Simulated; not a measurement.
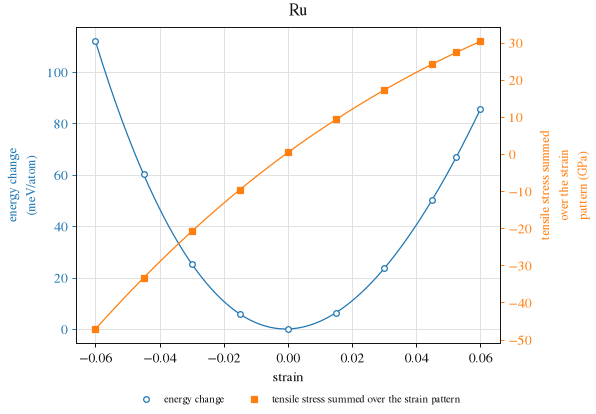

The figure shows the energy change and tensile stress summed over the strain pattern against strain for Ru, space group P6_3/mmc (No. 194).

The given structure:
```yaml
crystal:
  lattice:
    - [2.72003, 0.00000, 0.00000]
    - [-1.36001, 2.35561, 0.00000]
    - [0.00000, 0.00000, 4.29677]
  atoms:
    - { symbol: Ru, position: [0.33333, 0.66667, 0.25000] }
    - { symbol: Ru, position: [0.66667, 0.33333, 0.75000] }
```

Computed with an electronic-structure code: homogeneous strain of a crystal along one Voigt pattern with engineering shear, fractional coordinates fixed, by plane-wave density functional theory with PAW datasets, free energies less that of the undisturbed cell; scalar-relativistic. Level: PBE, no spin polarisation.

wave cutoff 420 eV; k mesh 24×24×14; occupations Gaussian; smearing width 0.15 eV; k shift (0, 0, 0) (mesh steps); start relaxed; strain pattern (0, 0, 1, 0, 0, 0) (xx yy zz yz xz xy with engineering shear).

Q: Does the undistorted structure sit at the bottom of the curve?

A: Yes: the energy rises on both sides of the starting structure, which is therefore a minimum along this path.

Q: What does the tensile stress summed over the strain pattern do across the range?

A: It rises from −47.1 GPa at strain −0.0600 to 30.3 GPa at 0.0600, and changes sign near −0.001.

Q: Which elastic constant follows from the slope of the stress, and how large is it?

A: The slope of stress against strain at the start, which at zero pressure is the clamped-ion constant C33, is 631 GPa.

Q: What does the calculation give for the second derivative of tensile stress?

A: −4890 GPa.

Timing: 10 of the runs behind this (PBE single point; inputs of 2 atoms) took 23 to 27 s of wall time each (median 26 s), on one thread of Intel Xeon at 2.5 GHz (Skylake/Cascade Lake). Launch command: `dft run input.yaml --threads 1 --pin off --max-ram 2560MiB --backend cpu --events-out ev --progress --plain --runs-dir out`. The hosts were shared, so the times are rough. The program was a development build.
